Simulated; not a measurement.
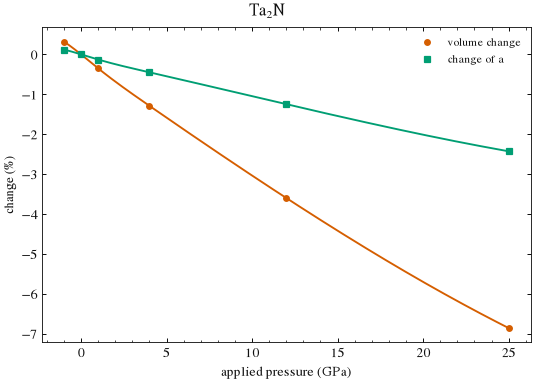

Plotted: volume change and change of a against applied pressure for Ta₂N, space group P-31m (No. 162).

Cell as given: a = 5.264 Å, b = 5.264 Å, c = 4.913 Å, α = 90.00°, β = 90.00°, γ = 120.00°; 9 atoms.

Method: volume, enthalpy and cell of a crystal along a series of hydrostatic pressures at zero temperature, keeping its symmetry; changes are against the given cell; the k mesh follows the cell and the gap; plane waves with PAW datasets, Γ-centred k mesh. Level: PBEsol, no spin polarisation.

- wave cutoff: 420 eV
- occupations: Gaussian
- k mesh at zero pressure: 12×12×8
- smearing width at zero pressure: 0.1 eV

The change of b equals the change of a.

Give the values behind the plot as a table.

| applied pressure (GPa) | volume change (%) | change of a (%) |
| --- | --- | --- |
| −1 | 0.32 | 0.12 |
| 0 | 0.00 | 0.00 |
| 1 | −0.35 | −0.13 |
| 4 | −1.29 | −0.45 |
| 12 | −3.60 | −1.25 |
| 25 | −6.86 | −2.43 |

Limits of the calculation: no spin polarisation, a magnetic state may lie lower; odd electron count without spin.

Timing: 6 timed runs behind this (inputs of 9 atoms) needed 95 s to 2.4 min of wall time each (median 1.9 min), on 2 threads of AMD EPYC 7R32 (Zen 2) or Arm Neoverse V2. Among them: PBEsol cell relaxation, 2.4 min. The hosts were shared, so the times are rough. The program was a development build.
